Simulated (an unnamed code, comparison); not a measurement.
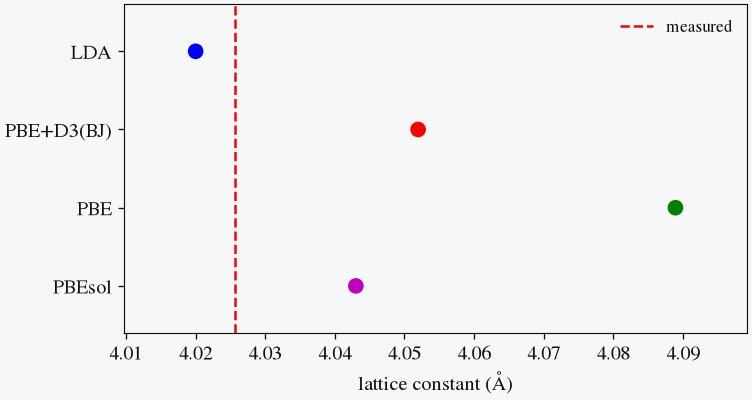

Caption: Lattice constant a (P-3m1, standard setting, hexagonal axes) by several levels of theory beside the measured value for PtTe₂ (trigonal 1T), space group P-3m1 (No. 164).

The measurement: single-crystal X-ray diffraction; small single crystal.

Settings: LDA: 420 eV, k mesh 12×12×8, own relaxed cell; PBE+D3(BJ): 420 eV, k mesh 12×12×8, own relaxed cell; PBE: 420 eV, k mesh 12×12×8, own relaxed cell; PBEsol: 420 eV, k mesh 12×12×8, own relaxed cell.

The measured value is 4.0257 Å. Nearest: LDA. From nearest to farthest: LDA 4.020 (−0.1 %); PBEsol 4.043 (+0.4 %); PBE+D3(BJ) 4.052 (+0.7 %); PBE 4.089 (+1.6 %) (values in Å). The measurement lies within the span of the levels: LDA falls short and PBE overshoots, the usual pattern of over- and underbinding.

Computed with the unnamed code: density functional and related methods for the ideal system with static nuclei, beside a published experiment.

Note: about the measurement: measurement temperature not stated; about the measurement and the calculation: same quantity of the same phase and setting; measured at unstated temperature, computed for static nuclei; runs made as convergence tests (coarser mesh, lower cutoff, thinner slab) are left out here.

Notes kept with the whole set of runs made for this paper; some concern runs or levels that aren't shown here:
- The PBE+D3(BJ) cell is sensitive to the k mesh: c moves from 5.133 to 5.100 Å between the 6×6×4 mesh of the earlier, looser relaxation and the final 12×12×8 mesh; a still denser mesh was not tried.
- The PBEsol cell is sensitive to the k mesh: c moves from 5.177 to 5.145 Å between the 6×6×4 mesh of the earlier, looser relaxation and the final 12×12×8 mesh; a still denser mesh was not tried.
- Warning in the output of PBE+D3(BJ), cutoff lowered to 240 eV probe on 6×6×4, PBE+D3(BJ), cutoff lowered to 240 eV prerelax on 6×6×4, PBE+D3(BJ), cutoff lowered to 240 eV relax on 12×12×8, PBE+D3(BJ), cutoff lowered to 240 eV tightm on 12×12×8: Warning: basis.ecutwfc = 240 eV is below the records' recommended 420 eV, and the density's cutoff is lower with it unless basis.ecutrho_ratio is high enough to keep the records' density cutoff: compare with a run at a higher cutoff
- Cells, moduli and phonons were computed without spin-orbit coupling.
- The levels marked 'coarse k mesh' or 'cutoff lowered' are unconverged on purpose, to show what the saving costs.
- The runs used are flagged as follows: the cutoff lies below the one recommended for the datasets (PBE+D3(BJ), cutoff lowered to 240 eV probe on 6×6×4, PBE+D3(BJ), cutoff lowered to 240 eV prerelax on 6×6×4, PBE+D3(BJ), cutoff lowered to 240 eV relax on 12×12×8, PBE+D3(BJ), cutoff lowered to 240 eV tightm on 12×12×8).
- The levels differ in their occupations: smearing of 0.15 eV for PBE+D3(BJ), coarse k mesh, PBE+D3(BJ), cutoff lowered to 240 eV, PBE+D3(BJ), PBEsol; smearing of 0.1 eV for LDA, PBE.
- A check of the database entry that serves as start cell says: about 0.4 % short, ideal inner coordinate. It is no reference to that extent; relaxed levels don't depend on it.

Wall-clock times with 3 atoms in the input, where recorded: PBEsol single point, 1.4 s; PBE+D3(BJ) single point (2 runs), 1.4 to 2.2 s each; PBE+D3(BJ) cell relaxation (7 runs), 13 s to 4.9 min each; PBEsol cell relaxation (3 runs), 8.2 to 36 s each; PBE cell relaxation, 83 s; LDA cell relaxation, 1.7 min. They ran on one thread of various Arm Neoverse and Intel Xeon processors. Launch command of the longest: `dft run input.yaml --threads 1 --pin off --max-ram 2560MiB --backend cpu --events-out ev --progress --plain --runs-dir out`. The times give a sense of scale, and aren't a controlled comparison. The hosts were shared with other jobs. The unnamed code was a development build.
